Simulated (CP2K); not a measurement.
# TaP (I4_1md) in CP2K: reference runs, part 2 of 2

CP2K 2026.2. The steps go on from the part before.

## Step 5: Single point, PBE, 15.44 Å³/atom (volume scaled by 0.98)

The input, tap_eos.inp:

```
&GLOBAL
  PROJECT tap_eos
  RUN_TYPE ENERGY_FORCE
  PRINT_LEVEL LOW
&END GLOBAL
&FORCE_EVAL
  METHOD QS
  STRESS_TENSOR ANALYTICAL
  &DFT
    BASIS_SET_FILE_NAME BASIS_MOLOPT_UZH
    POTENTIAL_FILE_NAME POTENTIAL_UZH
    WFN_RESTART_FILE_NAME previous-RESTART.kp
    &MGRID
      CUTOFF 450
      REL_CUTOFF 60
      NGRIDS 4
    &END MGRID
    &QS
      METHOD GPW
      EPS_DEFAULT 1.0E-10
    &END QS
    &KPOINTS
      SCHEME MONKHORST-PACK 11 11 11
      GAMMA_CENTERED T
      SYMMETRY T
      SYMMETRY_BACKEND SPGLIB
    &END KPOINTS
    &SCF
      SCF_GUESS RESTART
      EPS_SCF 1.0E-6
      MAX_SCF 100
      ADDED_MOS 20
      CHOLESKY OFF
      EPS_EIGVAL 1.0E-7
      &DIAGONALIZATION ON
        ALGORITHM STANDARD
      &END DIAGONALIZATION
      &MIXING ON
        METHOD BROYDEN_MIXING
        ALPHA 0.4
        BETA 1.5
        NBUFFER 8
      &END MIXING
      &SMEAR ON
        METHOD FERMI_DIRAC
        ELECTRONIC_TEMPERATURE [K] 580.226
      &END SMEAR
    &END SCF
    &XC
      &XC_FUNCTIONAL PBE
      &END XC_FUNCTIONAL
    &END XC
    &PRINT
      &KPOINTS ON
      &END KPOINTS
      &MULLIKEN ON
      &END MULLIKEN
      &MO ON
        ENERGIES T
        OCCUPATION_NUMBERS T
        &EACH
          QS_SCF 0
        &END EACH
        ADD_LAST NUMERIC
      &END MO
    &END PRINT
  &END DFT
  &SUBSYS
    &CELL
      ABC 6.1251151345 6.1251151345 6.1251151345
      ALPHA_BETA_GAMMA 148.7188640210 148.7188640210 44.8252888985
      PERIODIC XYZ
    &END CELL
    &COORD
      SCALED
      Ta  0.7495844200 0.7495844200 0.0000000000
      Ta  0.4995844200 0.9995844200 0.5000000000
      P   0.1664175700 0.1664175700 0.0000000000
      P   0.9164175700 0.4164175700 0.5000000000
    &END COORD
    &KIND Ta
      BASIS_SET TZVP-MOLOPT-PBE-GTH-q13
      POTENTIAL GTH-PBE-q13
    &END KIND
    &KIND P
      BASIS_SET TZVP-MOLOPT-PBE-GTH-q5
      POTENTIAL GTH-PBE-q5
    &END KIND
    &PRINT
      &ATOMIC_COORDINATES ON
      &END ATOMIC_COORDINATES
      &CELL ON
      &END CELL
    &END PRINT
  &END SUBSYS
  &PRINT
    &FORCES ON
    &END FORCES
    &STRESS_TENSOR ON
    &END STRESS_TENSOR
  &END PRINT
&END FORCE_EVAL
```

The run is started by

```console
$ OMP_NUM_THREADS=1 cp2k.psmp -i tap_eos.inp -o tap_eos.out
```

Run time: 5.9 min. Hardware: 1 thread of AMD EPYC 9R14 (Zen 4), shared host; peak memory 0.8 GiB.

Results (log left out):

```
Free energy            : -3528.6213 eV
Pressure               : 5.2 GPa
Largest force          : 0.019 eV/Å
Band gap on the k mesh : none (metal or under the smearing width)
Mulliken charges       : Ta +0.09; P -0.09 e
```

Caveat: Mulliken charges move with the basis; the basis of atomic orbitals isn't converged, which shifts pressures, moduli and gaps.

## Step 6: Single point, PBE, 16.07 Å³/atom (volume scaled by 1.02)

Edit tap_eos.inp of step 5 so:

```diff
@@ -69,4 +69,4 @@
     &CELL
-      ABC 6.1251151345 6.1251151345 6.1251151345
-      ALPHA_BETA_GAMMA 148.7188640210 148.7188640210 44.8252888985
+      ABC 6.2073412568 6.2073412567 6.2073412568
+      ALPHA_BETA_GAMMA 148.7188640211 148.7188640207 44.8252888982
       PERIODIC XYZ
```

Potentials or basis: POTENTIAL_UZH Ta GTH-PBE-q13, P GTH-PBE-q5; TZVP-MOLOPT-PBE-GTH basis.

The run is started by

```console
$ OMP_NUM_THREADS=1 cp2k.psmp -i tap_eos.inp -o tap_eos.out
```

Run time: 3.3 min. Hardware: 1 thread of AMD EPYC 9R14 (Zen 4), shared host; peak memory 0.82 GiB.

It converged, with:

| Quantity | Value |
| --- | --- |
| Free energy | -3528.6342 eV |
| Pressure | -3.2 GPa |
| Largest force | 0.005 eV/Å |
| Band gap on the k mesh | none (metal or under the smearing width) |
| Mulliken charges | Ta +0.10; P -0.10 e |

Caveat: Mulliken charges move with the basis; the basis of atomic orbitals isn't converged, which shifts pressures, moduli and gaps.

## Step 7: Single point, PBE, 15.13 Å³/atom (volume scaled by 0.96)

Edit tap_eos.inp of step 6 so:

```diff
@@ -69,4 +69,4 @@
     &CELL
-      ABC 6.2073412568 6.2073412567 6.2073412568
-      ALPHA_BETA_GAMMA 148.7188640211 148.7188640207 44.8252888982
+      ABC 6.0831609744 6.0831609744 6.0831609744
+      ALPHA_BETA_GAMMA 148.7188640213 148.7188640207 44.8252888981
       PERIODIC XYZ
```

The run is started by

```console
$ OMP_NUM_THREADS=1 cp2k.psmp -i tap_eos.inp -o tap_eos.out
```

Run time: 5 min. Hardware: 1 thread of AMD EPYC 9R14 (Zen 4), shared host; peak memory 0.8 GiB.

The run converged. Its results:

```yaml
Free_energy: -3528.5617 eV
Pressure: 10.1 GPa
Largest_force: 0.028 eV/Å
Band_gap_on_the_k_mesh: none (metal or under the smearing width)
Mulliken_charges: Ta +0.08; P -0.08 e
```

Caveat: Mulliken charges move with the basis; the basis of atomic orbitals isn't converged, which shifts pressures, moduli and gaps.

## Step 8: Single point, PBE, 16.39 Å³/atom (volume scaled by 1.04)

Edit tap_eos.inp of step 7 so:

```diff
@@ -69,4 +69,4 @@
     &CELL
-      ABC 6.0831609744 6.0831609744 6.0831609744
-      ALPHA_BETA_GAMMA 148.7188640213 148.7188640207 44.8252888981
+      ABC 6.2476497970 6.2476497970 6.2476497970
+      ALPHA_BETA_GAMMA 148.7188640210 148.7188640210 44.8252888976
       PERIODIC XYZ
```

The run is started by

```console
$ OMP_NUM_THREADS=1 cp2k.psmp -i tap_eos.inp -o tap_eos.out
```

Run time: 3.1 min. Hardware: 1 thread of AMD EPYC 9R14 (Zen 4), shared host; peak memory 0.82 GiB.

Results (log left out):

```
Free energy            : -3528.5944 eV
Pressure               : -6.8 GPa
Band gap on the k mesh : none (metal or under the smearing width)
Mulliken charges       : Ta +0.10; P -0.10 e
```

Caveat: Mulliken charges move with the basis; the basis of atomic orbitals isn't converged, which shifts pressures, moduli and gaps.

## Step 9: Single point, PBE, 14.81 Å³/atom (volume scaled by 0.94)

Edit tap_eos.inp of step 8 so:

```diff
@@ -69,4 +69,4 @@
     &CELL
-      ABC 6.2476497970 6.2476497970 6.2476497970
-      ALPHA_BETA_GAMMA 148.7188640210 148.7188640210 44.8252888976
+      ABC 6.0406199954 6.0406199954 6.0406199955
+      ALPHA_BETA_GAMMA 148.7188640206 148.7188640210 44.8252888979
       PERIODIC XYZ
```

Potentials or basis: POTENTIAL_UZH Ta GTH-PBE-q13, P GTH-PBE-q5; TZVP-MOLOPT-PBE-GTH basis.

The run is started by

```console
$ OMP_NUM_THREADS=1 cp2k.psmp -i tap_eos.inp -o tap_eos.out
```

tap_eos.out:

```text

 CP2K| version string:                                       CP2K version 2026.2
 CP2K| Input file name                                               tap_eos.inp

 GLOBAL| Force Environment number                                              1
 GLOBAL| Basis set file name                                    BASIS_MOLOPT_UZH
 GLOBAL| Potential file name                                       POTENTIAL_UZH
 GLOBAL| MM Potential file name                                     MM_POTENTIAL
 GLOBAL| Coordinate file name                                      __STD_INPUT__
 GLOBAL| Method name                                                        CP2K
 GLOBAL| Project name                                                    tap_eos
 GLOBAL| Run type                                                   ENERGY_FORCE
 GLOBAL| FFT library                                                       FFTW3
[... 6 lines left out ...]
 GLOBAL| Total number of message passing processes                             1
 GLOBAL| Number of threads for this process                                    1
 GLOBAL| CPU model name                                            AMD EPYC 9R14

 CELL| Volume [angstrom^3]:                                            59.243249
 CELL| Vector a [angstrom]:       6.041     0.000     0.000   |a| =     6.040620
 CELL| Vector b [angstrom]:       4.284     4.258     0.000   |b| =     6.040620
 CELL| Vector c [angstrom]:      -5.162    -2.129     2.303   |c| =     6.040620
 CELL| Angle (b,c), alpha [degree]:                                   148.718864
 CELL| Angle (a,c), beta  [degree]:                                   148.718864
 CELL| Angle (a,b), gamma [degree]:                                    44.825289
 CELL| Numerically orthorhombic:                                              NO
[... 775 lines left out ...]
 MO|     38               1.149668              31.284057               0.000000
 MO| Sum:                                                              36.000000
 MO| E(Fermi):            0.476088 a.u.         12.955026 eV

 [... the levels of further k-points ...]

 !-----------------------------------------------------------------------------!
                     Mulliken Population Analysis

 #  Atom  Element  Kind  Atomic population                           Net charge
       1     Ta       1         12.919189                              0.080811
       2     Ta       1         12.919190                              0.080810
       3     P        2          5.080811                             -0.080811
       4     P        2          5.080810                             -0.080810
 # Total charge                             36.000000                 -0.000000

 !-----------------------------------------------------------------------------!

 ENERGY| Total FORCE_EVAL ( QS ) energy [hartree]           -129.668572524635181

 FORCES| Atomic forces [hartree/bohr]
 FORCES|   Atom     x               y               z               |f|
 FORCES|      1 -6.64362972E-04 -2.74096590E-04  1.08591738E-07   7.18684292E-04
 FORCES|      2 -6.64362039E-04 -2.74097071E-04 -9.50564259E-08   7.18683611E-04
 FORCES|      3  6.65220732E-04  2.74451003E-04  6.71564080E-08   7.19612382E-04
 FORCES|      4  6.65217541E-04  2.74449085E-04 -8.06994974E-08   7.19608702E-04
 FORCES| Sum     1.71326113E-06  7.06427552E-07 -7.77747938E-12
 FORCES| Total atomic force                                       1.85318742E-06

 STRESS| Analytical stress tensor [bar]
 STRESS|                        x                   y                   z
 STRESS|      x        1.41028933687E+05  -9.64096248448E+03  -2.86640074994E-02
 STRESS|      y       -9.64096248448E+03   1.60429267400E+05  -9.20236731399E-02
 STRESS|      z       -2.86640074994E-02  -9.20236731399E-02   1.64405012162E+05
 STRESS| 1/3 Trace                                             1.55287737749E+05
 STRESS| Determinant                                           3.70440996164E+15

 STRESS| Eigenvectors and eigenvalues of the analytical stress tensor [bar]
 STRESS|                        1                   2                   3
 STRESS| Eigenvalues   1.37052792757E+05   1.64404998740E+05   1.64405421751E+05
 STRESS|      x           0.924464156969     -0.067915625537     -0.375171281266
 STRESS|      y           0.381268963428      0.164669438102      0.909680138115
 STRESS|      z           0.000002251540      0.984007847511     -0.178125113423
```

Run time: 3.4 min. Hardware: 1 thread of AMD EPYC 9R14 (Zen 4), shared host; peak memory 0.83 GiB.

What came out:

* Free energy: -3528.4613 eV
* Pressure: 15.5 GPa
* Largest force: 0.037 eV/Å
* Band gap on the k mesh: none (metal or under the smearing width)
* Mulliken charges: Ta +0.08; P -0.08 e

Caveat: Mulliken charges move with the basis; the basis of atomic orbitals isn't converged, which shifts pressures, moduli and gaps.

## Step 10: Single point, PBE, 16.70 Å³/atom (volume scaled by 1.06)

Edit tap_eos.inp of step 9 so:

```diff
@@ -69,4 +69,4 @@
     &CELL
-      ABC 6.0406199954 6.0406199954 6.0406199955
-      ALPHA_BETA_GAMMA 148.7188640206 148.7188640210 44.8252888979
+      ABC 6.2874448176 6.2874448176 6.2874448177
+      ALPHA_BETA_GAMMA 148.7188640214 148.7188640207 44.8252888979
       PERIODIC XYZ
```

The run is started by

```console
$ OMP_NUM_THREADS=1 cp2k.psmp -i tap_eos.inp -o tap_eos.out
```

Run time: 3.5 min. Hardware: 1 thread of AMD EPYC 9R14 (Zen 4), shared host; peak memory 0.83 GiB.

It converged, with:

| Property | Result |
| --- | --- |
| Free energy | -3528.5279 eV |
| Pressure | -10.0 GPa |
| Largest force | 0.007 eV/Å |
| Band gap on the k mesh | none (metal or under the smearing width) |
| Mulliken charges | Ta +0.10; P -0.10 e |

Caveat: Mulliken charges move with the basis; the basis of atomic orbitals isn't converged, which shifts pressures, moduli and gaps.

## Step 11: Equation of state, PBE

Potentials or basis: POTENTIAL_UZH Ta GTH-PBE-q13, P GTH-PBE-q5; TZVP-MOLOPT-PBE-GTH basis.

No new run: the results of the series are fitted here.

Results:

```yaml
Equilibrium_volume: 15.81 Å³/atom
Bulk_modulus_at_fixed_shape_and_positions: 206 GPa
Pressure_derivative_of_the_bulk_modulus: 4.2
```

Energy against volume, from the lowest point:
```tsv
volume (Å³/atom)	energy (meV/atom)
14.811	45.75
15.126	20.66
15.441	5.75
15.756	0.00
16.071	2.51
16.386	12.46
16.702	29.11
```

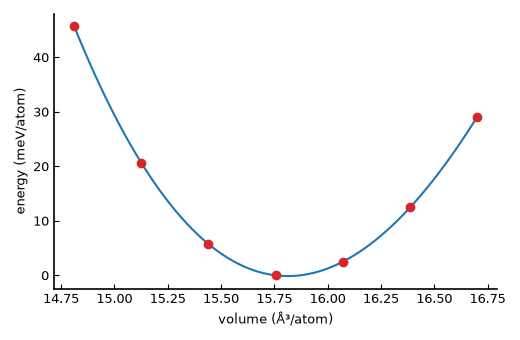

The points and the Birch-Murnaghan fit.

Caveat: the cell was scaled at fixed shape and fractional positions, which overstates the stiffness of a crystal with free parameters, most of all of layers and chains; the basis of atomic orbitals isn't converged, which shifts pressures, moduli and gaps. Spin-orbit coupling is left out, which matters for the levels of Ta.

## Step 12: Overview

```tsv
task	cell	NGRIDS	gap on the mesh (eV)	pressure (GPa)	largest force (eV/Å)
single point	as given	5	none	0.7	0.01
single point	atoms moved at random, drawn with an rms of 0.05 Å	5	none	1.1	0.82
equation of state	as given	4	-	-	-
```

Alike in all rows: level PBE; potentials or basis POTENTIAL_UZH Ta GTH-PBE-q13, P GTH-PBE-q5; TZVP-MOLOPT-PBE-GTH basis; no spin polarisation; k mesh 11 × 11 × 11; smearing fermi-dirac 0.05 eV.

Caveats: the basis of atomic orbitals isn't converged, which shifts pressures, moduli and gaps; the cell was scaled at fixed shape and fractional positions, which overstates the stiffness of a crystal with free parameters, most of all of layers and chains (some runs).

Total energies depend on the potentials used, so only differences within one code and one set of settings carry meaning.
